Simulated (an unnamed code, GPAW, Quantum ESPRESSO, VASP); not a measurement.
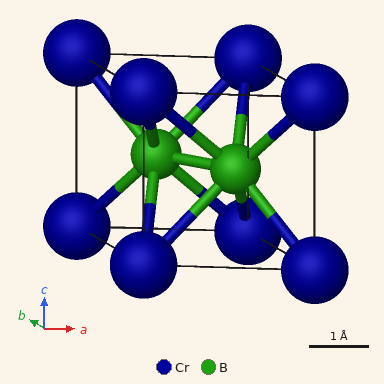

CrB₂, AlB₂ type, space group P6/mmm (No. 191), a = 2.970 Å, b = 2.970 Å, c = 3.070 Å, α = 90.00°, β = 90.00°, γ = 120.00° (7.82 Å³/atom). Crystal structure, ball-and-stick style, seen slightly off an axis. The frame is the conventional unit cell; atoms at its boundary are shown with their periodic copies. The cell is a structure as deposited in the Crystallography Open Database.

The cell was scaled uniformly, at fixed shape and fractional positions, in four programs or potential sets. Alike in all runs: functional PBE; k mesh 10 × 10 × 9 on the run's cell of 3 atoms; occupations fermi-dirac, width 0.05 eV; collinear spin, ferromagnetic start; no spin-orbit coupling.

Energies from GPAW (PAW data 1.2.1):

```tsv
volume (Å³/atom)	E − E(lowest point) (meV/atom)
7.348	16.98
7.505	5.66
7.661	0.22
7.817	0.00
7.974	4.47
8.130	12.51
8.286	24.09
```

Question: Fit a third-order Birch-Murnaghan equation of state to these points.

Answer: V0 = 7.74 Å³/atom, B0 = 244 GPa and B0′ = 6.2. V0 lies 0.9 % below the volume of the cell as given.

The same fit in all programs:

| program | V0 (Å³/atom) | B0 (GPa) | B0′ |
| --- | --- | --- | --- |
| GPAW (PAW data 1.2.1) | 7.74 | 244 | 6.2 |
| Quantum ESPRESSO (SSSP 1.3 efficiency) | 7.68 | 249 | 6.1 |
| VASP (PBE potentials, release 64 Cr_pv, B) | 7.68 | 252 | 5.9 |
| unnamed code (unnamed-code PAW soft_1) | ? | ? | ? |

Question: Estimate the row of the unnamed code (unnamed-code PAW soft_1).

Answer: V0 = 7.68 Å³/atom, B0 = 254 GPa and B0′ = 5.8. The other rows span 7.68 to 7.74 Å³/atom and 244 to 252 GPa.

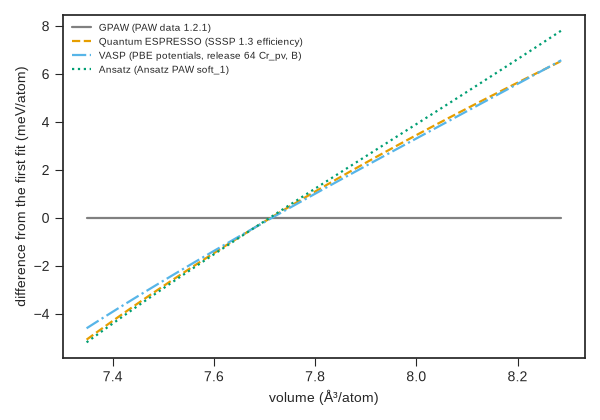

Each fitted curve, counted from its own minimum, less that of GPAW (PAW data 1.2.1). With one functional throughout, the spread comes from potentials, basis sets and numerical settings; B0′ is uncertain by a few tenths over so narrow a range. Each run keeps the magnetic state that it reached from a ferromagnetic start.

Caveat: the cell was scaled at fixed shape and fractional positions, which overstates the stiffness of a crystal with free parameters, most of all of layers and chains; a cell with one magnetic atom can't hold antiferromagnetic order, which such compounds often take.

Time and hardware:

|  | GPAW | Quantum ESPRESSO | VASP | unnamed code |
| --- | --- | --- | --- | --- |
| wall time | – | – | – | 33 s |
| run on | 1 thread | 1 thread | 1 core | 1 thread |
| processor | Arm Neoverse V2 | Arm Neoverse V1 | Intel Xeon Platinum 8488C (Sapphire Rapids) | Intel Xeon at 2.3 GHz |
| launch command | `OMP_NUM_THREADS=1 python run.py` | `OMP_NUM_THREADS=1 pw.x -in pw.in > pw.out` | `mpirun -np 1 vasp_std > vasp.out` | not recorded |

Timed once on a host shared with other jobs, which can slow it; covers the whole scan over volumes. The unnamed code was a development build. Quantum ESPRESSO was version 7.5.
